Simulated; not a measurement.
## Two runs on FeCo

System: FeCo (2 atoms in the cell).
Method of the first run: DFT PBE, scalar-relativistic, plane waves, PAW, spin-polarised.

The structure derives from an entry of the Crystallography Open Database. Text and figures count atoms from 1; the logs count them from 0 in places.

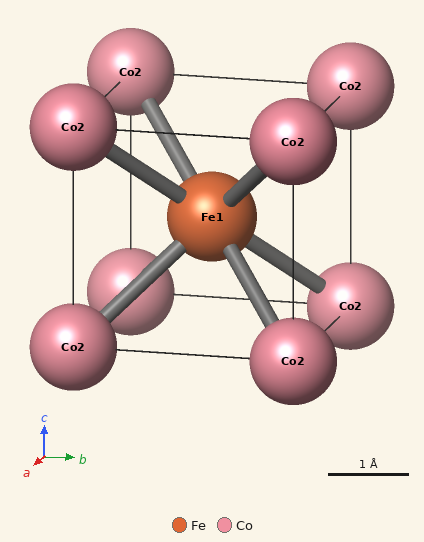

**Figure 1.** The structure (ball-and-stick view of the cell of the calculation, seen slightly off an axis; atoms are numbered from 1 in the order of the input). Near neighbours in the crystal (not all of them lie inside the picture): Fe has 8 Co at 2.46 Å; Co has 8 Fe at 2.46 Å.

**Input file, the first run**
```yaml
crystal:
  lattice:
    - [2.844877837, 0.0, 0.0]
    - [0.0, 2.844877837, 0.0]
    - [0.0, 0.0, 2.844877837]
  atoms:
    - { symbol: Fe, position: [0.5, 0.5, 0.5], spin: 3.09 }
    - { symbol: Co, position: [0.0, 0.0, 0.0], spin: 2.01 }
basis:
  ecutwfc: 420
kpoints:
  mp_grid: { grid: [21, 21, 24] }
hamiltonian:
  xc: pbe
scf:
  occupations: { method: gaussian, width: 0.1 }
output:
  forces: true
  stress: true
  eigenvalues: true
  populations: true
magnetization:
  spin_polarized: true
```

Launched with:
```bash
dft run input.yaml --threads 2 --pin off --max-ram 5120MiB --backend cpu --events-out ev --progress --plain --runs-dir out
```

Hardware: 2 threads of AMD EPYC (Zen 3), 192 GiB of memory available, shared host.

**Output, shortened to warnings, some set-up lines, iterations and results (the first run)**
```
Warning: crystal.symmetry: narrowed to the stabiliser of the k-point mesh — unitary ops 48 → 16; excluded 32 operations that carry a point of the 21×21×24 mesh (shift [0, 0, 0]) off the mesh (the run samples exactly the mesh kpoints.mp_grid names, as under crystal.symmetry.detect: false, and its converged state has the mesh's symmetry, not the crystal's; ε∞, the Born charges and the force …
Basis set: ecut = 420 eV, 461 PW (Γ), exchange–correlation on 40×40×40 points (8 copies of the dense FFT grid, shifted against one another)
Symmetry: 16 space group operations
k-points: 858 of 10584
Initial density: superposition of atomic densities (chi_scale 0.1, normalization cell)
[...]
SCF iter   1: F=—  HF=-9606.396113 eV  |F-HF|=—  |Δ(HF+E_count)|=         —  Δρ=9.00e-2 (↑4.03e-2 ↓9.00e-2)  dr2=2.14e0  dr2_m=2.29e-1  M=4.735 μB ∫|m|=4.822 μB  β_m=0.30  …
SCF iter   2: F=—  HF=-9605.770262 eV  |F-HF|=—  |Δ(HF+E_count)|=   6.26e-1  Δρ=4.33e-2 (↑1.50e-2 ↓4.33e-2)  dr2=2.38e-1  dr2_m=1.42e-1  M=4.745 μB ∫|m|=4.869 μB  β_m=0.38  …
SCF iter   3: F=—  HF=-9606.283726 eV  |F-HF|=—  |Δ(HF+E_count)|=   5.13e-1  Δρ=1.78e-2 (↑1.72e-2 ↓1.78e-2)  dr2=4.86e-2  dr2_m=4.42e-2  M=4.681 μB ∫|m|=4.858 μB  β_m=0.47  …
SCF iter   4: F=—  HF=-9606.548217 eV  |F-HF|=—  |Δ(HF+E_count)|=   2.64e-1  Δρ=2.29e-2 (↑1.53e-2 ↓2.29e-2)  dr2=1.99e-1  dr2_m=1.53e-2  M=4.630 μB ∫|m|=4.831 μB  β_m=0.42  …
SCF iter   5: F=—  HF=-9606.687690 eV  |F-HF|=—  |Δ(HF+E_count)|=   1.39e-1  Δρ=1.13e-2 (↑8.68e-3 ↓1.13e-2)  dr2=4.76e-2  dr2_m=4.69e-3  M=4.589 μB ∫|m|=4.818 μB  β_m=0.71  …
SCF iter   6: F=—  HF=-9606.769028 eV  |F-HF|=—  |Δ(HF+E_count)|=   8.13e-2  Δρ=1.45e-3 (↑5.94e-4 ↓1.45e-3)  dr2=2.33e-4  dr2_m=1.28e-4  M=4.541 μB ∫|m|=4.801 μB  β_m=0.74  …
SCF iter   7: F=—  HF=-9606.770963 eV  |F-HF|=—  |Δ(HF+E_count)|=   1.93e-3  Δρ=2.93e-4 (↑1.99e-4 ↓2.93e-4)  dr2=1.93e-5  dr2_m=6.75e-6  M=4.533 μB ∫|m|=4.800 μB  β_m=0.86  …
SCF iter   8: F=—  HF=-9606.771036 eV  |F-HF|=—  |Δ(HF+E_count)|=   7.28e-5  Δρ=1.14e-4 (↑5.49e-5 ↓1.14e-4)  dr2=3.97e-6  dr2_m=5.49e-7  M=4.531 μB ∫|m|=4.800 μB  β_m=0.89  …
SCF iter   9: F=—  HF=-9606.771039 eV  |F-HF|=—  |Δ(HF+E_count)|=   3.63e-6  Δρ=1.26e-5 (↑1.26e-5 ↓8.52e-6)  dr2=4.92e-8  dr2_m=3.66e-9  M=4.531 μB ∫|m|=4.800 μB  β_m=0.95  …
SCF iter  10: F=—  HF=-9606.771039 eV  |F-HF|=—  |Δ(HF+E_count)|=   1.87e-8  Δρ=2.10e-5 (↑5.37e-6 ↓2.10e-5)  dr2=1.30e-7  dr2_m=1.32e-8  M=4.531 μB ∫|m|=4.800 μB  β_m=0.97  …
SCF iter  11: F=-9606.771039 eV  HF=-9606.771039 eV  |F-HF|=3.88e-9  |Δ(HF+E_count)|=   6.52e-9  Δρ=3.80e-6 (↑9.54e-7 ↓3.80e-6)  dr2=4.20e-9  dr2_m=4.37e-10  M=4.531 μB …
SCF 1 converged in 11 iterations: F = -9606.771039 eV  dr2 = 4.20e-9
SCF converged after 11 iterations
Magnetization: 4.5308 μB (18.7654 up, 14.2346 down)
Absolute magnetization: 4.8005 μB (∫|ρ↑−ρ↓|, with the PAW one-centre terms)
Spin contamination: 0.0831 ħ² per cell (⟨S²⟩ above its minimum at these occupations)
Per-site moments (μB) at R_I (Å): [(2.8066893957425796, 1.0162912969709468), (1.8304468524729292, 1.0162912969709468)]
Free energy (F): -9606.771039 eV
Harris-Foulkes:  -9606.771039 eV  (|F-HF|=3.88e-9)
Internal energy: -9606.763958 eV  (E = F + TS)
E sigma→0 (E₀):  -9606.767498 eV
Entropy (-TS):   -0.007082 eV (-3.541 meV/atom)
Fermi energy:    18.369519 eV
--- Per-component energies (eV) ---
  E_band       = -480.915477
  E_kinetic    = 800.735589
  E_local      = -5000.328437  (includes V_loc(G=0)·N_el)
  E_nonlocal   = 674.651890
  E_hartree    = 2094.147610
  E_xc         = -276.080166
  E_vxc        = -355.874792  (∫ρ·V_xc dr)
  E_paw        = -2882.372829  (= ΣΔE_a)
  E_vpaw       = -788.397700  (= ΣTr[D̂ρ^β])
  E_aug_tail   = 0.000713  (compensation charges beyond the density's cutoff)
  E_ewald      = -5017.518326
  E_smearing   = -0.007082  (= −TS)
  E_closure    = 0.000000  (closes the sum)
  Σ components = -9606.771039   (vs F -9606.771039, Δ=0.00e0)
--- Forces (eV/Å), atoms counted from 1 ---
  atom   1  Fe     0.00000000     0.00000000     0.00000000
  atom   2  Co    -0.00000000    -0.00000000     0.00000000
  max |Σ_I F_I| component: 8.87e-29 eV/Å
--- Stress (GPa, compression-positive) ---
       -0.007815       0.000000       0.000000
        0.000000      -0.007815       0.000000
        0.000000       0.000000       0.068791
  P = ⅓ Tr σ = 0.0177 GPa (0.177 kbar)
--- Löwdin populations: 2 sites ---
  site symbol       q [e]    m [muB]
     0     Fe     15.7418     2.8647
     1     Co     16.7723     1.8205
  spilling = 0.014726 (of n_electrons = 33.000000)
```

For the second run the input was changed thus:
```diff
-    - { symbol: Co, position: [0.0, 0.0, 0.0], spin: 2.01 }
+    - { symbol: Co, position: [0.0, 0.0, 0.0], spin: 2.02 }
-  mp_grid: { grid: [21, 21, 24] }
+  mp_grid: { grid: [12, 12, 12] }
```

How does the second run compare with the first run?

With the same functional and potentials, the second run lies 1.8 meV per atom lower (other lines of the input change too). The number of SCF iterations is the same. The irreducible k-points go from 858 to 84. On the same kind of shared host the second run took about 0.11 times as long.

**Output, shortened to warnings, some set-up lines, iterations and results (the second run)**
```
Basis set: ecut = 420 eV, 461 PW (Γ), exchange–correlation on 40×40×40 points (8 copies of the dense FFT grid, shifted against one another)
Symmetry: 48 space group operations
k-points: 84 of 1728
Initial density: superposition of atomic densities (chi_scale 0.1, normalization cell)
[...]
SCF iter   1: F=—  HF=-9606.392930 eV  |F-HF|=—  |Δ(HF+E_count)|=         —  Δρ=8.75e-2 (↑4.32e-2 ↓8.75e-2)  dr2=2.15e0  dr2_m=2.05e-1  M=4.696 μB ∫|m|=4.785 μB  β_m=0.30  …
SCF iter   2: F=—  HF=-9605.762756 eV  |F-HF|=—  |Δ(HF+E_count)|=   6.30e-1  Δρ=4.22e-2 (↑1.42e-2 ↓4.22e-2)  dr2=2.38e-1  dr2_m=1.30e-1  M=4.716 μB ∫|m|=4.843 μB  β_m=0.38  …
SCF iter   3: F=—  HF=-9606.270111 eV  |F-HF|=—  |Δ(HF+E_count)|=   5.07e-1  Δρ=1.68e-2 (↑1.67e-2 ↓1.68e-2)  dr2=4.60e-2  dr2_m=3.90e-2  M=4.636 μB ∫|m|=4.821 μB  β_m=0.46  …
SCF iter   4: F=—  HF=-9606.549877 eV  |F-HF|=—  |Δ(HF+E_count)|=   2.80e-1  Δρ=2.33e-2 (↑1.50e-2 ↓2.33e-2)  dr2=2.01e-1  dr2_m=1.53e-2  M=4.592 μB ∫|m|=4.799 μB  β_m=0.41  …
SCF iter   5: F=—  HF=-9606.695505 eV  |F-HF|=—  |Δ(HF+E_count)|=   1.46e-1  Δρ=7.10e-3 (↑6.85e-3 ↓7.10e-3)  dr2=1.86e-2  dr2_m=3.87e-3  M=4.564 μB ∫|m|=4.796 μB  β_m=0.70  …
SCF iter   6: F=—  HF=-9606.774347 eV  |F-HF|=—  |Δ(HF+E_count)|=   7.88e-2  Δρ=6.60e-4 (↑6.60e-4 ↓4.89e-4)  dr2=7.01e-5  dr2_m=1.20e-5  M=4.541 μB ∫|m|=4.800 μB  β_m=0.71  …
SCF iter   7: F=—  HF=-9606.774516 eV  |F-HF|=—  |Δ(HF+E_count)|=   1.69e-4  Δρ=3.75e-4 (↑3.43e-4 ↓3.75e-4)  dr2=3.08e-5  dr2_m=3.33e-6  M=4.541 μB ∫|m|=4.801 μB  β_m=0.85  …
SCF iter   8: F=—  HF=-9606.774580 eV  |F-HF|=—  |Δ(HF+E_count)|=   6.33e-5  Δρ=1.54e-4 (↑8.63e-5 ↓1.54e-4)  dr2=7.92e-6  dr2_m=6.80e-7  M=4.540 μB ∫|m|=4.802 μB  β_m=0.92  …
SCF iter   9: F=—  HF=-9606.774580 eV  |F-HF|=—  |Δ(HF+E_count)|=   2.38e-7  Δρ=3.17e-5 (↑2.00e-5 ↓3.17e-5)  dr2=2.99e-7  dr2_m=3.68e-8  M=4.540 μB ∫|m|=4.802 μB  β_m=0.92  …
SCF iter  10: F=—  HF=-9606.774580 eV  |F-HF|=—  |Δ(HF+E_count)|=   3.13e-8  Δρ=1.08e-5 (↑6.52e-6 ↓1.08e-5)  dr2=3.90e-8  dr2_m=1.67e-9  M=4.540 μB ∫|m|=4.802 μB  β_m=0.91  …
SCF iter  11: F=-9606.774580 eV  HF=-9606.774580 eV  |F-HF|=4.72e-8  |Δ(HF+E_count)|=   1.28e-9  Δρ=1.32e-5 (↑3.58e-6 ↓1.32e-5)  dr2=5.27e-8  dr2_m=5.10e-9  M=4.540 μB …
SCF 1 converged in 11 iterations: F = -9606.774580 eV  dr2 = 5.27e-8
SCF converged after 11 iterations
Magnetization: 4.5399 μB (18.7700 up, 14.2300 down)
Absolute magnetization: 4.8022 μB (∫|ρ↑−ρ↓|, with the PAW one-centre terms)
Spin contamination: 0.0799 ħ² per cell (⟨S²⟩ above its minimum at these occupations)
Per-site moments (μB) at R_I (Å): [(2.8108159072960204, 1.0162912969709468), (1.8313993911374071, 1.0162912969709468)]
Free energy (F): -9606.774580 eV
Harris-Foulkes:  -9606.774580 eV  (|F-HF|=4.72e-8)
Internal energy: -9606.769286 eV  (E = F + TS)
E sigma→0 (E₀):  -9606.771933 eV
Entropy (-TS):   -0.005294 eV (-2.647 meV/atom)
Fermi energy:    18.364507 eV
--- Per-component energies (eV) ---
  E_band       = -481.117384
  E_kinetic    = 800.669111
  E_local      = -4999.991713  (includes V_loc(G=0)·N_el)
  E_nonlocal   = 674.565000
  E_hartree    = 2093.887161
  E_xc         = -276.083647
  E_vxc        = -355.879861  (∫ρ·V_xc dr)
  E_paw        = -2882.297584  (= ΣΔE_a)
  E_vpaw       = -788.263272  (= ΣTr[D̂ρ^β])
  E_aug_tail   = 0.000713  (compensation charges beyond the density's cutoff)
  E_ewald      = -5017.518326
  E_smearing   = -0.005294  (= −TS)
  E_closure    = 0.000000  (closes the sum)
  Σ components = -9606.774580   (vs F -9606.774580, Δ=0.00e0)
--- Forces (eV/Å), atoms counted from 1 ---
  atom   1  Fe    -0.00000000     0.00000000     0.00000000
  atom   2  Co    -0.00000000     0.00000000     0.00000000
  max |Σ_I F_I| component: 8.94e-30 eV/Å
--- Stress (GPa, compression-positive) ---
       -0.034343       0.000000       0.000000
        0.000000      -0.034343       0.000000
        0.000000       0.000000      -0.034343
  P = ⅓ Tr σ = -0.0343 GPa (-0.343 kbar)
--- Löwdin populations: 2 sites ---
  site symbol       q [e]    m [muB]
     0     Fe     15.7392     2.8682
     1     Co     16.7707     1.8209
  spilling = 0.014850 (of n_electrons = 33.000000)
```

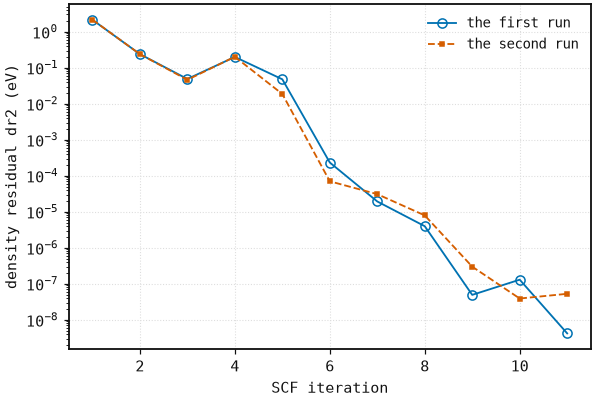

**Figure 2.** Convergence of the two runs: density residual dr2 against the SCF iteration. The first run takes 11 iterations in all, and the second run takes 11.

**The two runs side by side**

| quantity | the first run | the second run |
| --- | --- | --- |
| outcome | converged | converged |
| free energy per atom (eV) | −4803.3855 | −4803.3873 |
| energy per atom, smearing taken to zero (eV) | −4803.3837 | −4803.3860 |
| gap on the mesh (eV) | 0.00 | 0.00 |
| net moment of the cell (μB) | 4.53 | 4.54 |
| absolute moment of the cell (μB) | 4.80 | 4.80 |
| pressure (GPa) | 0.02 | −0.03 |
| largest force (eV/Å) | 0.000 | 0.000 |
| SCF iterations | 11 | 11 |
| irreducible k-points | 858 | 84 |
| plane waves at Γ | 461 | 461 |
| wall time (shared host) | 45 s | 5.1 s |

For the first run: Warnings: the k-point mesh lowers the symmetry that the run can use.
